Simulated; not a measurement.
## Al: geometry relaxation (part 2 of 2)

The same run, continued: Al (slab, 13 atoms in the cell); DFT PBE, scalar-relativistic, plane waves, PAW, no spin polarisation; cutoff 420 eV, 6×6×1 k-mesh, Gaussian smearing of 0.1 eV. The structure derives from an entry of the Crystallography Open Database. The input holds or restrains some coordinates.

Geometry of the input (Å; fractional positions):
```
5.7143  0.0000  0.0000
-2.8572  4.9487  0.0000
0.0000  0.0000  20.1016
Al 0.3333  0.1667  0.1990
Al 0.3333  0.6667  0.1990
Al 0.8333  0.1667  0.1990
Al 0.8333  0.6667  0.1990
Al 0.1667  0.3333  0.3135
Al 0.1667  0.8333  0.3135
Al 0.6667  0.3333  0.3135
Al 0.6667  0.8333  0.3135
Al 0.0000  0.0000  0.4279
Al -0.0000  0.5000  0.4279
Al 0.5000  0.0000  0.4279
Al 0.5000  0.5000  0.4279
Al 0.3333  0.1667  0.5219
```

```
WARN: The output density's exchange-correlation potential varies sharply where the density is thin. Do not read a vacuum level from v_tot or v_xc, or from such a field of the output density. On a cell that repeats whose density bears no net charge and no dipole along the vacuum's axis use v_es (v_loc + v_h of the components); under efield.dipole_correction with no amplitude use v_es + v_field, which holds any external_charges[].barrier, or the levels of the report's work_function block, which leave it out; under a non-zero efield.amplitude the vacuum is tilted and has no level; on a cell that repeats and bears such a dipole with no correction it is tilted too, and efield.dipole_correction with no amplitude gives each side of its ramp a level where efield: is served; in a cell that repeats whose density bears a net charge (total_charge, or a fill off its count) it is curved and has none; of a slab under crystal.periodic whose density bears no net charge use v_es, which has a level on each side, short of where the two are joined; of another it falls or rises all the way out and has none; of a slab beside external_charges read slab_vacuum_level instead, which it has where they leave it neutral. The grid or the basis barely resolves most such structure, and the values can differ between equally converged runs; as a rule a tighter scf.convergence.dr2_threshold does not remove it. Where the density itself ripples (under the LDA too) a higher basis.ecutwfc lessens it. The files hold the spikes' plane waves up to the density's cutoff. Files: v_tot_of_output_density and the like, and their columns of v_z.tsv (output.write_potential); v_xc_of_output_density and the like, and their columns of v_comp_z.tsv (output.write_potential_components). Measured: with its Gaussian average of σ = 0.25 Å subtracted twice, the exchange-correlation potential is over 0.1 eV at 1054 of the grid points where the equally averaged density (valence and model cores) is under 1e-3 e/Å³, and 0.410 eV at the most among them, at an averaged density of 1.7e-7 e/Å³. The input density's (outcome.potential() and, of a run that writes arrays, v_tot and v_xc) is over 0.1 eV, so measured, at 423 points of its own thin density, 0.263 eV at the most. See output.write_potential in the manual, Limitations
SCF converged after 4 iterations
Free energy (F): -6983.879957 eV
Harris-Foulkes:  -6983.879957 eV  (|F-HF|=7.91e-8)
Internal energy: -6983.860831 eV  (E = F + TS)
E sigma→0 (E₀):  -6983.870394 eV
Entropy (-TS):   -0.019125 eV (-1.471 meV/atom)
Fermi energy:    0.362560 eV
Dipole field:    D = -0.017896 V/Å  (p = -0.056220 e·Å, saw-weighted, corrected)
Work function:   Φ+ = 4.4270 eV   Φ− = 4.0672 eV
Levels:          The Fermi level and band energies are counted from a zero that moves with the ramp; work functions are not
--- Per-component energies (eV) ---
  E_band       = -139.882698
  E_kinetic    = 280.405270
  E_local      = -6087.766608  (includes V_loc(G=0)·N_el)
  E_nonlocal   = 137.663601
  E_hartree    = 2970.694348
  E_xc         = -507.165709
  E_vxc        = -363.645518  (∫ρ·V_xc dr)
  E_paw        = -6075.147025  (= ΣΔE_a)
  E_vpaw       = -47.503393  (= ΣTr[D̂ρ^β])
  E_aug_tail   = -0.000028  (compensation charges beyond the density's cutoff)
  E_efield     = 0.000503  (sawtooth field / dipole correction)
  E_vefield    = -0.417321  (∫n·V_field dr)
  E_ewald      = 2297.454816
  E_smearing   = -0.019125  (= −TS)
  E_closure    = -0.000000  (closes the sum)
  Σ components = -6983.879957   (vs F -6983.879957, Δ=0.00e0)
--- Forces (eV/Å), atoms counted from 1 ---
  atom   1  Al    -0.00000000    -0.00000000    -0.13264383
  atom   2  Al    -0.01371228    -0.00791679    -0.07521267
  atom   3  Al    -0.00000000     0.01583358    -0.07521267
  atom   4  Al     0.01371228    -0.00791679    -0.07521267
  atom   5  Al    -0.00374076     0.00215973    -0.02179034
  atom   6  Al    -0.00000000    -0.00431945    -0.02179034
  atom   7  Al     0.00374076     0.00215973    -0.02179034
  atom   8  Al     0.00000000    -0.00000000     0.15193935
  atom   9  Al    -0.08494116    -0.04904080     0.03897932
  atom  10  Al     0.00000000     0.00000000     0.17663722
  atom  11  Al     0.08494116    -0.04904080     0.03897932
  atom  12  Al    -0.00000000     0.09808161     0.03897932
  atom  13  Al    -0.00000000    -0.00000000    -0.02196034
  max |Σ_I F_I| component: 9.87e-5 eV/Å
--- Band table (eV; the first three rows and the last of 7) ---
  k-point 0: bands = ["-10.1578", "-8.5424", "-6.1597", "-4.4002", "-4.2736", "-4.2736", "-4.2446", "-4.2446", "-4.2426", "-3.7873", "-2.9235", "-2.9235", "-2.8385", "-2.4125", "-2.3358", "-2.3358", "-1.3863", "-0.4295", "-0.4295", "-0.1726", "0.1253", "0.1253", "0.2849", "1.3347", "2.0531", "2.0531", "2.3465", "2.9420", "2.9420", "3.0751", "3.6960", "4.5902", "4.6016"]
  k-point 1: bands = ["-9.9908", "-8.3786", "-6.1171", "-5.9404", "-5.0746", "-5.0579", "-4.4882", "-3.8124", "-3.4724", "-3.2784", "-3.1566", "-3.1233", "-2.3466", "-1.8575", "-1.5852", "-1.5048", "-1.1673", "-0.9104", "-0.6650", "-0.5040", "0.6623", "0.7803", "1.0589", "1.4542", "1.8393", "1.9654", "2.0382", "3.1555", "3.3207", "3.7514", "3.9454", "4.2206", "4.3774"]
  k-point 2: bands = ["-9.4911", "-7.8948", "-7.5039", "-6.0205", "-5.5937", "-5.5407", "-5.3982", "-4.1220", "-3.9306", "-3.5344", "-2.8318", "-1.9027", "-1.8638", "-1.4526", "-1.2437", "-0.9313", "-0.2997", "-0.1168", "-0.0456", "0.2436", "0.9976", "1.2943", "1.4979", "1.8679", "1.9640", "1.9949", "2.5306", "2.5673", "2.7871", "3.5230", "3.6947", "3.9614", "4.1609"]
  k-point 6: bands = ["-8.2105", "-8.1509", "-8.1444", "-6.7898", "-6.4724", "-6.4678", "-4.7249", "-3.8439", "-3.8377", "-2.4785", "-2.3821", "-2.3227", "-2.2800", "-1.3190", "-1.0265", "-0.9698", "-0.5022", "-0.4762", "-0.0852", "1.2255", "1.5067", "1.9172", "2.2310", "2.4015", "2.4700", "3.1224", "3.1344", "3.2460", "3.4097", "3.4923", "3.7531", "4.2157", "4.2561"]
--- Relaxed structure (4 steps of the walk, 4 accepted, 0 SCFs on fresh bases) ---
  F+E_penalty+E_count = -6983.87995652 eV   max|allowed force component| = 2.196e-2 eV/Å
  atoms:
    - { symbol: Al, position: [0.33333333333333337, 0.16666666666666669, 0.1989887147] }
    - { symbol: Al, position: [0.3333333333333333, 0.6666666666666667, 0.1989887147] }
    - { symbol: Al, position: [0.8333333333333331, 0.1666666666666667, 0.1989887147] }
    - { symbol: Al, position: [0.8333333333333333, 0.6666666666666667, 0.1989887147] }
    - { symbol: Al, position: [0.16666666666666666, 0.3333333333333333, 0.3134533099] }
    - { symbol: Al, position: [0.16666666666666663, 0.8333333333333334, 0.3134533099] }
    - { symbol: Al, position: [0.6666666666666666, 0.3333333333333333, 0.3134533099] }
    - { symbol: Al, position: [0.6666666666666666, 0.8333333333333334, 0.3134533099] }
    - { symbol: Al, position: [-1.281026566896929e-17, -1.0401497755443079e-18, 0.4279074452] }
    - { symbol: Al, position: [0.0, 0.4999999999999999, 0.4279074452] }
    - { symbol: Al, position: [0.5, -1.0401497755443079e-18, 0.4279074452] }
    - { symbol: Al, position: [0.5, 0.4999999999999999, 0.4279074452] }
    - { symbol: Al, position: [0.33333333333333337, 0.16666666666666669, 0.5367708763902082] }
```

Trajectory as extended XYZ (Å, eV, eV/Å), 4 frames, from step=1 to step=4:
```
13
Lattice="5.7143 0.0000 0.0000 -2.8572 4.9487 0.0000 0.0000 0.0000 20.1016" Properties=species:S:1:pos:R:3:forces:R:3 step=1 energy=-6983.62848
Al    1.4286    0.8248    4.0000    0.0000   0.0000  -0.1604
Al    0.0000    3.2992    4.0000   -0.0172  -0.0100  -0.1140
Al    4.2857    0.8248    4.0000    0.0000   0.0199  -0.1140
Al    2.8572    3.2992    4.0000    0.0172  -0.0100  -0.1140
Al    0.0000    1.6496    6.3009   -0.0226   0.0130  -0.0581
Al   -1.4286    4.1239    6.3009    0.0000  -0.0261  -0.0581
Al    2.8572    1.6496    6.3009    0.0226   0.0130  -0.0581
Al    1.4286    4.1239    6.3009    0.0000   0.0000   0.1562
Al    0.0000    0.0000    8.6016   -0.4938  -0.2851  -0.5086
Al   -1.4286    2.4744    8.6016    0.0000   0.0000   0.1490
Al    2.8572    0.0000    8.6016    0.4938  -0.2851  -0.5086
Al    1.4286    2.4744    8.6016    0.0000   0.5701  -0.5086
Al    1.4286    0.8248   10.4911    0.0000   0.0000   1.8980
13
Lattice="5.7143 0.0000 0.0000 -2.8572 4.9487 0.0000 0.0000 0.0000 20.1016" Properties=species:S:1:pos:R:3:forces:R:3 step=2 energy=-6983.84767
Al    1.4286    0.8248    4.0000    0.0000   0.0000  -0.1472
Al    0.0000    3.2992    4.0000   -0.0154  -0.0089  -0.0901
Al    4.2857    0.8248    4.0000    0.0000   0.0177  -0.0901
Al    2.8572    3.2992    4.0000    0.0154  -0.0089  -0.0901
Al    0.0000    1.6496    6.3009   -0.0087   0.0050  -0.0368
Al   -1.4286    4.1239    6.3009    0.0000  -0.0100  -0.0368
Al    2.8572    1.6496    6.3009    0.0087   0.0050  -0.0368
Al    1.4286    4.1239    6.3009    0.0000   0.0000   0.1562
Al    0.0000    0.0000    8.6016   -0.1981  -0.1143  -0.1305
Al   -1.4286    2.4744    8.6016    0.0000   0.0000   0.1678
Al    2.8572    0.0000    8.6016    0.1981  -0.1143  -0.1305
Al    1.4286    2.4744    8.6016    0.0000   0.2287  -0.1305
Al    1.4286    0.8248   10.6722    0.0000   0.0000   0.5962
13
Lattice="5.7143 0.0000 0.0000 -2.8572 4.9487 0.0000 0.0000 0.0000 20.1016" Properties=species:S:1:pos:R:3:forces:R:3 step=3 energy=-6983.87995
Al    1.4286    0.8248    4.0000    0.0000   0.0000  -0.1329
Al    0.0000    3.2992    4.0000   -0.0137  -0.0079  -0.0756
Al    4.2857    0.8248    4.0000    0.0000   0.0158  -0.0756
Al    2.8572    3.2992    4.0000    0.0137  -0.0079  -0.0756
Al    0.0000    1.6496    6.3009   -0.0036   0.0021  -0.0210
Al   -1.4286    4.1239    6.3009    0.0000  -0.0042  -0.0210
Al    2.8572    1.6496    6.3009    0.0036   0.0021  -0.0210
Al    1.4286    4.1239    6.3009    0.0000   0.0000   0.1528
Al    0.0000    0.0000    8.6016   -0.0852  -0.0492   0.0383
Al   -1.4286    2.4744    8.6016    0.0000   0.0000   0.1764
Al    2.8572    0.0000    8.6016    0.0852  -0.0492   0.0383
Al    1.4286    2.4744    8.6016    0.0000   0.0984   0.0383
Al    1.4286    0.8248   10.7900    0.0000   0.0000  -0.0216
13
Lattice="5.7143 0.0000 0.0000 -2.8572 4.9487 0.0000 0.0000 0.0000 20.1016" Properties=species:S:1:pos:R:3:forces:R:3 step=4 energy=-6983.87996
Al    1.4286    0.8248    4.0000    0.0000   0.0000  -0.1326
Al    0.0000    3.2992    4.0000   -0.0137  -0.0079  -0.0752
Al    4.2857    0.8248    4.0000    0.0000   0.0158  -0.0752
Al    2.8572    3.2992    4.0000    0.0137  -0.0079  -0.0752
Al    0.0000    1.6496    6.3009   -0.0037   0.0022  -0.0218
Al   -1.4286    4.1239    6.3009    0.0000  -0.0043  -0.0218
Al    2.8572    1.6496    6.3009    0.0037   0.0022  -0.0218
Al    1.4286    4.1239    6.3009    0.0000   0.0000   0.1519
Al    0.0000    0.0000    8.6016   -0.0849  -0.0490   0.0390
Al   -1.4286    2.4744    8.6016    0.0000   0.0000   0.1766
Al    2.8572    0.0000    8.6016    0.0849  -0.0490   0.0390
Al    1.4286    2.4744    8.6016    0.0000   0.0981   0.0390
Al    1.4286    0.8248   10.7900    0.0000   0.0000  -0.0220
```

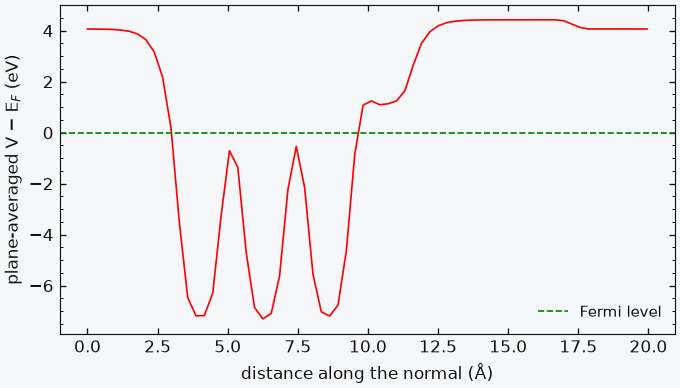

Figure 1. Plane average of the electrostatic potential energy of an electron across the cell, from the Fermi level. The vacuum level lies 4.43 eV above the Fermi level on the upper side and 4.07 eV on the lower.

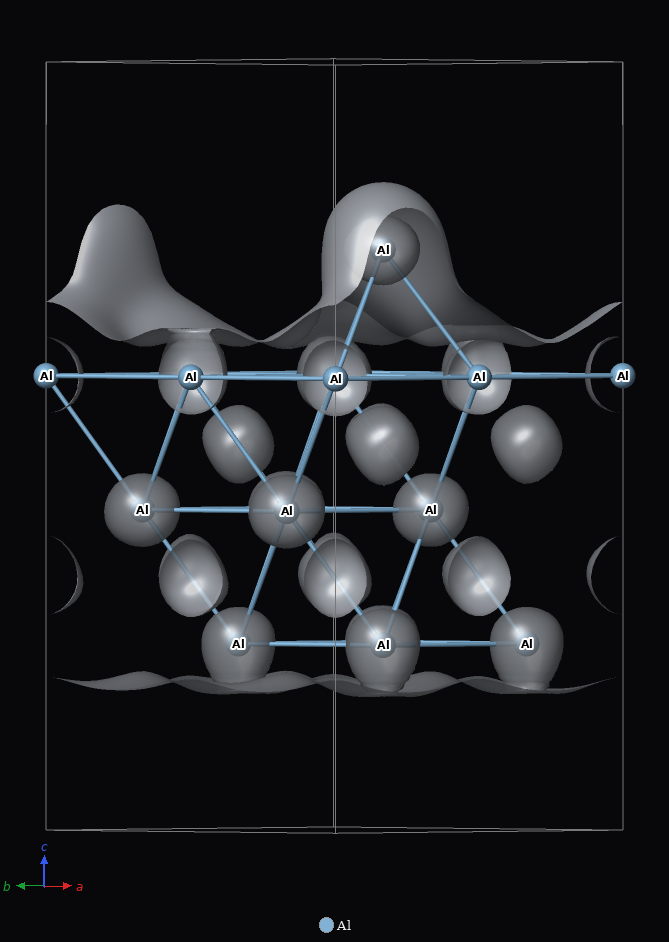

Figure 2. Isosurface of the valence electron density at 0.15 e/Å³ (grey), seen at an oblique angle. Sticks mark near contacts. At this value the density is joined into sheets; it holds about 75 % of the electrons treated as valence. On the grid the lowest density along these lines, outside the cores, is 0.22 e/Å³ (Al–Al, 2.74 Å) and 0.21 e/Å³ (Al–Al, 2.83 Å). The plotted fields are those of the smooth pseudo-waves, so they aren't physical inside the PAW spheres.

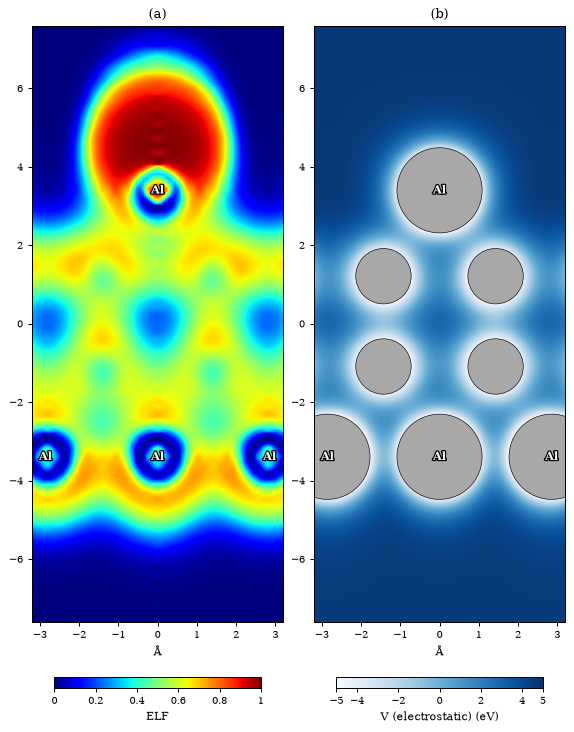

Figure 3. (a) ELF; (b) electrostatic potential energy of an electron on the (010) plane of the calculation cell, a cut from vacuum to vacuum. Grey discs, where drawn, cover atomic cores. The plane passes through Al nuclei.

Time and hardware: the PBE relaxation behind this (13 atoms in its input) took 14 s on 4 threads of Arm Neoverse V1, with a peak memory of 0.8 GiB. Launch command: `dft run input.yaml --threads 4 --pin off --max-ram 12288MiB --backend cpu --events-out ev --progress --plain --runs-dir out`. The host was shared with other jobs. The program was a development build.
